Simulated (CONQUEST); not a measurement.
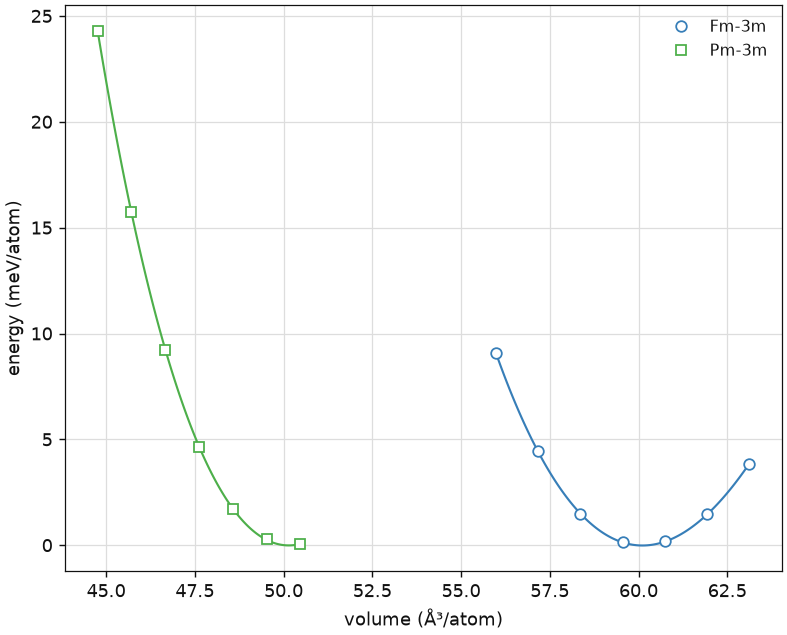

Plotted: energy against volume, with one curve for each structure, for CsI. Each energy curve has its own zero, so the curves don't rank the structures.

Computed with CONQUEST 1.3: DFT in numerical atomic orbitals with pseudopotentials, no spin polarisation; energies at scaled volumes of the given cell, shape and fractions fixed, counted from the fit's minimum, third-order Birch-Murnaghan fit. Level: PBE.

- occupations: Fermi–Dirac
- smearing width: 0.05 eV
- potentials: PseudoDojo NC PBE

Settings that differ: Fm-3m: k mesh 5×5×4; Pm-3m: k mesh 6×6×6.

### Order the curves by fitted equilibrium volume, smallest first.

Pm-3m 50.146, Fm-3m 60.110 Å³/atom.

### Order the curves by fitted bulk modulus, smallest first.

Fm-3m 9.0, Pm-3m 10.5 GPa.

Time and hardware: of two timed runs behind this (PBE equation of state), the shorter took 6 min of wall time and the longer 8.6 min, on one thread of Intel Xeon Platinum 8488C (Sapphire Rapids). The hosts were shared with other jobs.
